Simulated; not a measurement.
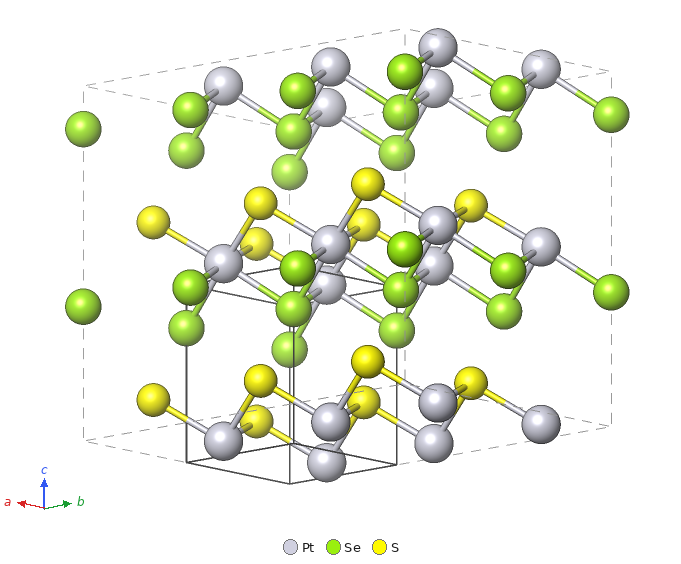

The figure gives a ball-and-stick picture of the atoms, viewed from a general direction. The structure is repeated 2×3×2 times; solid lines mark one conventional unit cell.

PtSeS, space group P3m1 (No. 156), a = 3.55 Å, b = 3.55 Å, c = 5.50 Å, α = 90.00°, β = 90.00°, γ = 120.00°.

Results below were computed with DFT, PBE, plane waves, PAW; the settings were plane-wave cutoff 420 eV, k-grid 12×12×6, Fermi-Dirac smearing of 0.02 eV, no spin polarisation.

How large a gap does the method give, if there is one?

Answer. A semiconductor at this level, with a gap of 0.54 eV, indirect; the smallest direct gap is 0.80 eV.

State the hydrostatic pressure.

Answer. The computed pressure is 6.9 GPa (compressed: it would expand). The stress isn't hydrostatic: its largest component is 8.9 GPa.

Provenance: a structure listed in the Materials Project. The cell was then strained or its atoms displaced on purpose. It went into a calculation with the program.

At this level of theory the cell isn't at rest (compressed, at 7 GPa), so its distances can differ from those at equilibrium, the more so the softer the solid.

Cost: the PBE single point behind this (3 atoms in its input) needed 5.1 s of wall time on 4 threads of Intel Xeon at 2.7 GHz, with a peak memory of 0.51 GiB. The command was `dft run input.yaml --threads 4 --pin off --max-ram 4608MiB --backend cpu --events-out ev --progress --plain --runs-dir out`. The host was shared with other jobs. The program was a development build.
